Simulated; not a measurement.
TiAl (2 atoms in the cell), run with an electronic-structure code.

```
crystal:
  lattice:
    - [2.8220914054, 0.0, 0.0]
    - [0.0, 2.8220914054, 0.0]
    - [0.0, 0.0, 3.8729268687]
  atoms:
    - { symbol: Ti, position: [0.0, 0.0, 0.0] }
    - { symbol: Al, position: [0.5, 0.5, 0.5] }
basis:
  ecutwfc: 420
kpoints:
  mp_grid: { grid: [22, 22, 16] }
hamiltonian:
  xc: pbe
  hubbard: { sites: [{ species: Ti, l: d, u_eff: -5.0 }] }
scf:
  occupations: { method: gaussian, width: 0.15 }
  max_iter: 60
output:
  forces: true
  eigenvalues: true
  stress: true
```

Launched with:
```bash
dft run input.yaml --threads 2 --pin off --max-ram 5120MiB --backend cpu --events-out ev --progress --plain --runs-dir out
```

**What does the convergence history look like?**

It converged, after 8 iterations. The residual falls at every step. The input holds a fault (an enormous or negative U). The SCF closed all the same, which doesn't make the results meaningful for the real system.

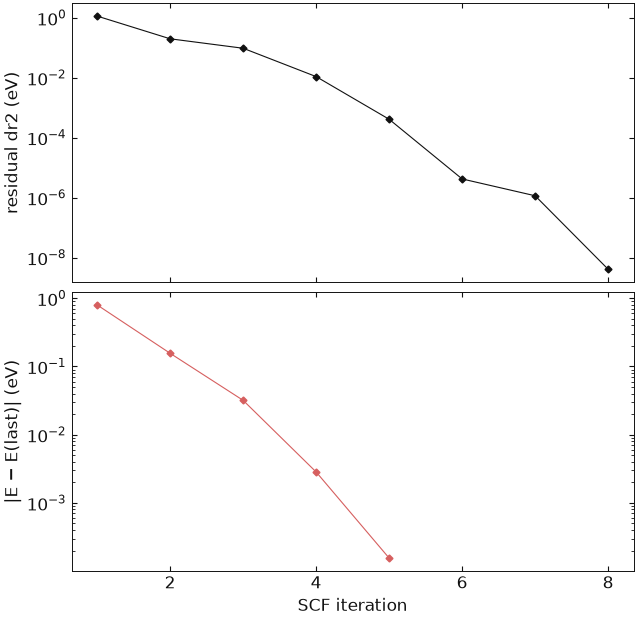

SCF iterations of a calculation: density residual dr2, distance of the Harris–Foulkes energy from its last value. Energy differences below 3 × 10⁻⁶ eV aren't drawn.

The run behind this (2 atoms in its input) took 43 s of wall time on 2 threads of Intel Xeon at 2.5 GHz (Skylake/Cascade Lake), with a peak memory of 0.68 GiB. The host was shared with other jobs. The program was a development build.
